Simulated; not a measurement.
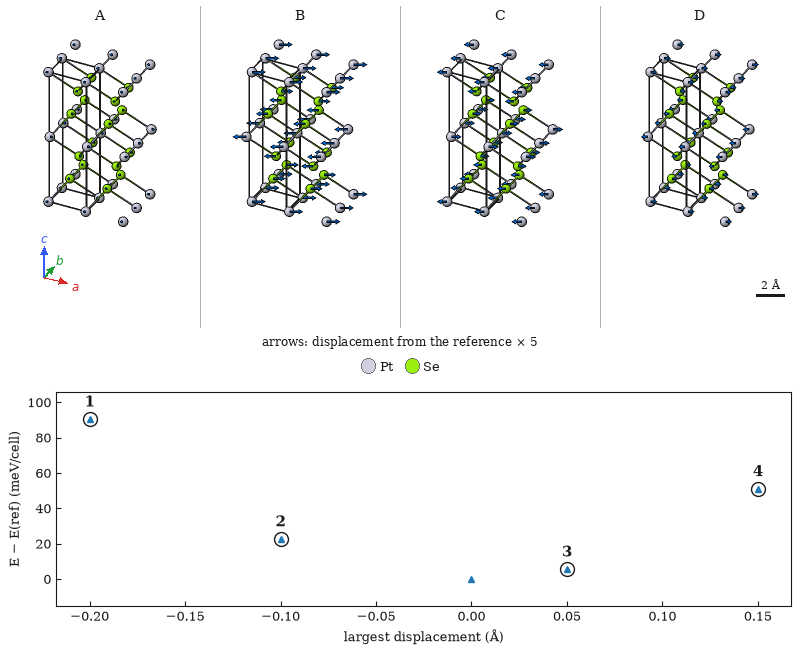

A crystal of PtSe2 (P-3m1): a normal mode of wave vector (0, 0, 1/2) of the primitive cell, folded into a doubled cell, (one arbitrary combination within a set of 2 degenerate modes) is frozen in with the cell fixed, the amplitude being the largest displacement of an atom. The frames are shuffled; the numbered points of the plot belong to them. Style: ball-and-stick. Shown: the cell of the calculation, repeated 2 × 2 × 1 with one cell outlined, slightly off an axis. Blue arrows: displacements from the reference.

Theory: DFT PBE+D3(BJ), scalar-relativistic, plane waves, PAW. Set-up: plane-wave cutoff 420 eV; k-point mesh 12 × 12 × 6; occupations gaussian; smearing width 0.15 eV; no spin polarisation. Energies (free energies at the smearing named) are counted from the relaxed crystal.

Question: Match the frames to the points.

Answer: Point 1 is frame B (the amplitude −0.20 Å, 90.6 meV/cell); 2 is frame D (the amplitude −0.10 Å, 22.8 meV/cell); 3 is frame A (the amplitude 0.05 Å, 5.7 meV/cell); 4 is frame C (the amplitude 0.15 Å, 51.2 meV/cell). The harmonic wavenumber of the mode is 44 cm⁻¹, a stable vibration. Of the computed points the lowest is at the amplitude 0.00 Å, 0.0 meV/cell. At the ends of the scan the energy is 90.6 meV/cell (−0.20 Å) and 51.2 meV/cell (0.15 Å).

Wall time of the runs, where recorded: PBE+D3(BJ) single point (5 runs, 6 atoms), 28 s to 2.4 min each; PBE+D3(BJ) phonon run, 3.9 min. They ran on 2 threads of Intel Xeon Platinum 8259CL (Skylake/Cascade Lake). This isn't a like-for-like benchmark. The hosts were shared, so the times are rough. The program was a development build.
